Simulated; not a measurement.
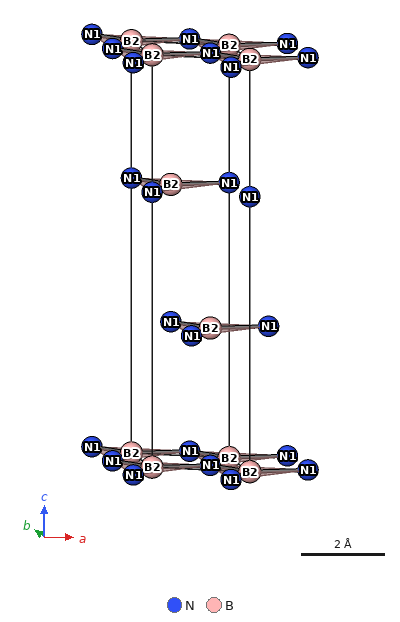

Fig. 1: The structure of the first run (polyhedral view of the cell 3 times as large as that of the calculation, set on its symmetry axes, seen slightly off an axis; polyhedra are completed across the faces of the cell; atoms are numbered from 1 in the order of the input). An atom can appear more than once, as a periodic image.

**Two runs on BN**

System: BN (R3m, 2 atoms in the cell).
Method of the first run: Kohn-Sham DFT of a periodic cell, PBE with D3(BJ), built-in PAW, no spin polarisation.

The structure derives from a Materials Project entry. Text and figures count atoms from 1; the logs count them from 0 in places.

### Input, the first run
```yaml
crystal:
  lattice:
    - [1.2511217832, 0.7223354983, 3.3729344033]
    - [-1.2511217832, 0.7223354983, 3.3729344033]
    - [0.0, -1.4446709966, 3.3729344033]
  atoms:
    - { symbol: "N", position: [0.6672382, 0.6672382, 0.6672382] }
    - { symbol: B, position: [0.0003288, 0.0003288, 0.0003288] }
hamiltonian:
  xc: pbe
  pseudopotentials: { kind: paw }
  dispersion: d3bj
kpoints:
  mp_grid: { grid: [12, 12, 12] }
scf:
  occupations: { method: fermi_dirac, width: 0.05 }
output:
  forces: true
  stress: true
  eigenvalues: true
relax:
  f_tol: 0.01
  max_steps: 40
  cell: { stress_tol: 0.05 }
```

Launched with:
```bash
dft run input.yaml --threads 2 --pin off --max-ram 5632MiB --backend cpu --events-out ev --progress --plain --runs-dir out
```

Hardware: 2 threads of Arm Neoverse V2, 24 GiB of memory available, shared host.

### Output, shortened to warnings, some set-up lines, iterations and results (the first run)
```
Basis set: ecut = 420 eV, 359 PW (Γ), FFT grids on a1−a3, a2−a3, a3, exchange–correlation on 36×36×50 points (8 copies of the dense FFT grid, shifted against one another)
Symmetry: 6 space group operations
k-points: 189 of 1728 (time reversal used)
Initial density: superposition of atomic densities (neutral atoms: chi_scale 0, normalization atom), corrected by the library's trained network
[...]
SCF iter   1: F=—  HF=-542.684550 eV  |F-HF|=—  |Δ(HF+E_count)|=         —  Δρ=1.66e-3  dr2=1.80e-4  ethr=1.77e-3  ⟨swp⟩=4.1  Hψ=9913  notcnv=0
SCF iter   2: F=—  HF=-542.685479 eV  |F-HF|=—  |Δ(HF+E_count)|=   9.30e-4  Δρ=8.55e-4  dr2=2.94e-5  ethr=2.25e-6  ⟨swp⟩=2.0  Hψ=3780  notcnv=0
SCF iter   3: F=—  HF=-542.685651 eV  |F-HF|=—  |Δ(HF+E_count)|=   1.72e-4  Δρ=4.16e-4  dr2=6.36e-6  ethr=3.68e-7  ⟨swp⟩=2.3  Hψ=2209  notcnv=0
SCF iter   4: F=—  HF=-542.685704 eV  |F-HF|=—  |Δ(HF+E_count)|=   5.28e-5  Δρ=4.24e-5  dr2=1.78e-7  ethr=7.95e-8  ⟨swp⟩=2.1  Hψ=2237  notcnv=0
SCF iter   5: F=-542.685704 eV  HF=-542.685704 eV  |F-HF|=2.87e-8  |Δ(HF+E_count)|=   4.12e-9  Δρ=1.57e-5  dr2=1.76e-8  ethr=2.23e-9  ⟨swp⟩=2.0  Hψ=2265  notcnv=0
[... 47 lines ...]
SCF iter   2: F=—  HF=-542.686881 eV  |F-HF|=—  |Δ(HF+E_count)|=   1.07e-5  Δρ=5.12e-6  dr2=1.43e-9  ethr=7.11e-11  ⟨swp⟩=2.1  Hψ=2221  notcnv=0
SCF iter   3: F=—  HF=-542.686881 eV  |F-HF|=—  |Δ(HF+E_count)|=   3.25e-9  Δρ=2.19e-6  dr2=5.20e-10  ethr=1.79e-11  ⟨swp⟩=2.1  Hψ=2190  notcnv=0
SCF iter   4: F=-542.686881 eV  HF=-542.686881 eV  |F-HF|=9.32e-12  |Δ(HF+E_count)|=  1.82e-11  Δρ=2.53e-7  dr2=4.62e-12  ethr=1.00e-12  ⟨swp⟩=4.1  Hψ=6690  notcnv=0
SCF 9 converged in 4 iterations: F = -542.686881 eV  dr2 = 4.62e-12
relax step   9: F+E_penalty+E_count = -542.68688060 eV  Δ(F+E_penalty+E_count) = +7.910e-5 eV  max|allowed force component| = 3.570e-5 eV/Å  Δτ_max = 0.0000 Å  P = -0.006 GPa …
basis re-selected at this cell: Δ(F+E_penalty+E_count) = +7.910e-5 eV, ΔP = -0.003 GPa vs the last step (what re-selecting the basis moved, of the pressure what is left beyond the Pulay correction that the steps carried, after the strain that the cell walked since its last selection, with what the …
SCF converged after 4 iterations
Free energy (F): -542.686881 eV
Harris-Foulkes:  -542.686881 eV  (|F-HF|=9.32e-12)
Internal energy: -542.686881 eV  (E = F + TS)
E sigma→0 (E₀):  -542.686881 eV
Fermi energy:    6.958961 eV
--- Per-component energies (eV) ---
  E_band       = -18.445519
  E_kinetic    = 183.323788
  E_local      = -342.299913  (includes V_loc(G=0)·N_el)
  E_nonlocal   = 57.801947
  E_hartree    = 109.970219
  E_xc         = -92.193698
  E_vxc        = -114.383508  (∫ρ·V_xc dr)
  E_paw        = -206.805291  (= ΣΔE_a)
  E_vpaw       = -22.828361  (= ΣTr[D̂ρ^β])
  E_aug_tail   = 0.000100  (compensation charges beyond the density's cutoff)
  E_ewald      = -252.199402
  E_disp       = -0.284630  (pairwise vdW)
  E_smearing   = -0.000000  (= −TS)
  E_closure    = -0.000000  (closes the sum)
  Σ components = -542.686881   (vs F -542.686881, Δ=0.00e0)
--- Forces (eV/Å), atoms counted from 1 ---
  atom   1  N     -0.00000000    -0.00000000    -0.00003553
  atom   2  B      0.00000000     0.00000000     0.00003587
  max |Σ_I F_I| component: 3.33e-7 eV/Å
--- Stress (GPa, compression-positive) ---
       -0.000424       0.000000      -0.000000
        0.000000      -0.000424       0.000000
       -0.000000       0.000000      -0.017581
  P = ⅓ Tr σ = -0.0061 GPa (-0.061 kbar)
--- Relaxed structure (6 steps of the walk, 6 accepted, 3 SCFs on fresh bases) ---
  F+E_penalty+E_count = -542.68688060 eV   max|allowed force component| = 3.570e-5 eV/Å   (the final SCF, on the basis selected at the relaxed cell)
  cell:  # Å, volume = 17.9214 Å³
    - [1.2530567384193294, 0.7234526452362742, 3.2948737039528533]
    - [-1.2530567384193294, 0.7234526452362742, 3.2948737039528533]
    - [1.0942104072090236e-33, -1.4469052904725483, 3.2948737039528533]
  atoms:
    - { symbol: N, position: [0.6672645194132125, 0.6672645194132125, 0.6672645194132125] }
    - { symbol: B, position: [0.0003024805867876464, 0.0003024805867876464, 0.0003024805867876464] }
```

The second run used a changed input.

### The two runs side by side

```tsv
quantity	the first run	the second run
outcome	converged	converged
free energy per atom (eV)	−271.3434	−271.3631
gap on the mesh (eV)	4.24	4.22
pressure (GPa)	−0.01	0.01
volume per atom (Å³)	8.96	8.88
largest force (eV/Å)	0.000	0.000
SCF iterations	39	39
irreducible k-points	189	189
wall time (shared host)	14 s	16 s
```

Which change of the input explains these differences?

The change (lines with − go, lines with + come):
```diff
-  dispersion: d3bj
+  dispersion: d4
```

The total energies belong to different models, so their difference says nothing on which is more stable or more accurate. The volume per atom goes from 8.96 to 8.88 Å³. The number of SCF iterations is the same.

### Output, shortened to warnings, some set-up lines, iterations and results (the second run)
```
Basis set: ecut = 420 eV, 359 PW (Γ), FFT grids on a1−a3, a2−a3, a3, exchange–correlation on 36×36×50 points (8 copies of the dense FFT grid, shifted against one another)
Symmetry: 6 space group operations
k-points: 189 of 1728 (time reversal used)
Initial density: superposition of atomic densities (neutral atoms: chi_scale 0, normalization atom), corrected by the library's trained network
[...]
SCF iter   1: F=—  HF=-542.722841 eV  |F-HF|=—  |Δ(HF+E_count)|=         —  Δρ=1.66e-3  dr2=1.80e-4  ethr=1.77e-3  ⟨swp⟩=4.1  Hψ=9913  notcnv=0
SCF iter   2: F=—  HF=-542.723770 eV  |F-HF|=—  |Δ(HF+E_count)|=   9.30e-4  Δρ=8.55e-4  dr2=2.94e-5  ethr=2.25e-6  ⟨swp⟩=2.0  Hψ=3780  notcnv=0
SCF iter   3: F=—  HF=-542.723942 eV  |F-HF|=—  |Δ(HF+E_count)|=   1.72e-4  Δρ=4.16e-4  dr2=6.36e-6  ethr=3.68e-7  ⟨swp⟩=2.3  Hψ=2209  notcnv=0
SCF iter   4: F=—  HF=-542.723995 eV  |F-HF|=—  |Δ(HF+E_count)|=   5.28e-5  Δρ=4.24e-5  dr2=1.78e-7  ethr=7.95e-8  ⟨swp⟩=2.1  Hψ=2237  notcnv=0
SCF iter   5: F=-542.723995 eV  HF=-542.723995 eV  |F-HF|=2.87e-8  |Δ(HF+E_count)|=   4.12e-9  Δρ=1.57e-5  dr2=1.76e-8  ethr=2.23e-9  ⟨swp⟩=2.0  Hψ=2265  notcnv=0
[... 47 lines ...]
SCF iter   2: F=—  HF=-542.726205 eV  |F-HF|=—  |Δ(HF+E_count)|=   1.54e-5  Δρ=5.61e-6  dr2=1.84e-9  ethr=8.90e-11  ⟨swp⟩=2.1  Hψ=2216  notcnv=0
SCF iter   3: F=—  HF=-542.726205 eV  |F-HF|=—  |Δ(HF+E_count)|=   3.87e-9  Δρ=2.42e-6  dr2=6.60e-10  ethr=2.30e-11  ⟨swp⟩=2.2  Hψ=2189  notcnv=0
SCF iter   4: F=-542.726205 eV  HF=-542.726205 eV  |F-HF|=8.64e-12  |Δ(HF+E_count)|=  2.81e-11  Δρ=2.55e-7  dr2=4.88e-12  ethr=1.00e-12  ⟨swp⟩=4.1  Hψ=6777  notcnv=0
SCF 9 converged in 4 iterations: F = -542.726205 eV  dr2 = 4.88e-12
relax step   9: F+E_penalty+E_count = -542.72620488 eV  Δ(F+E_penalty+E_count) = +8.644e-5 eV  max|allowed force component| = 1.272e-4 eV/Å  Δτ_max = 0.0000 Å  P = +0.013 GPa …
basis re-selected at this cell: Δ(F+E_penalty+E_count) = +8.644e-5 eV, ΔP = -0.003 GPa vs the last step (what re-selecting the basis moved, of the pressure what is left beyond the Pulay correction that the steps carried, after the strain that the cell walked since its last selection, with what the …
SCF converged after 4 iterations
Free energy (F): -542.726205 eV
Harris-Foulkes:  -542.726205 eV  (|F-HF|=8.64e-12)
Internal energy: -542.726205 eV  (E = F + TS)
E sigma→0 (E₀):  -542.726205 eV
Fermi energy:    7.046118 eV
--- Per-component energies (eV) ---
  E_band       = -17.666852
  E_kinetic    = 183.316122
  E_local      = -337.617690  (includes V_loc(G=0)·N_el)
  E_nonlocal   = 57.797369
  E_hartree    = 108.025660
  E_xc         = -92.196111
  E_vxc        = -114.388647  (∫ρ·V_xc dr)
  E_paw        = -206.802567  (= ΣΔE_a)
  E_vpaw       = -22.825411  (= ΣTr[D̂ρ^β])
  E_aug_tail   = 0.000100  (compensation charges beyond the density's cutoff)
  E_ewald      = -254.921856
  E_disp       = -0.327233  (pairwise vdW)
  E_smearing   = -0.000000  (= −TS)
  E_closure    = -0.000000  (closes the sum)
  Σ components = -542.726205   (vs F -542.726205, Δ=0.00e0)
--- Forces (eV/Å), atoms counted from 1 ---
  atom   1  N      0.00000000    -0.00000000     0.00012737
  atom   2  B      0.00000000     0.00000000    -0.00012700
  max |Σ_I F_I| component: 3.71e-7 eV/Å
--- Stress (GPa, compression-positive) ---
        0.027112       0.000000      -0.000000
        0.000000       0.027112       0.000000
       -0.000000       0.000000      -0.014745
  P = ⅓ Tr σ = 0.0132 GPa (0.132 kbar)
--- Relaxed structure (6 steps of the walk, 6 accepted, 3 SCFs on fresh bases) ---
  F+E_penalty+E_count = -542.72620488 eV   max|allowed force component| = 1.272e-4 eV/Å   (the final SCF, on the basis selected at the relaxed cell)
  cell:  # Å, volume = 17.7621 Å³
    - [1.2533054915619455, 0.7235962629301251, 3.2642892631525995]
    - [-1.2533054915619455, 0.7235962629301251, 3.2642892631525995]
    - [3.6392203162064826e-34, -1.4471925258602503, 3.2642892631525995]
  atoms:
    - { symbol: N, position: [0.6672828145135054, 0.6672828145135054, 0.6672828145135054] }
    - { symbol: B, position: [0.000284185486494761, 0.000284185486494761, 0.000284185486494761] }
```
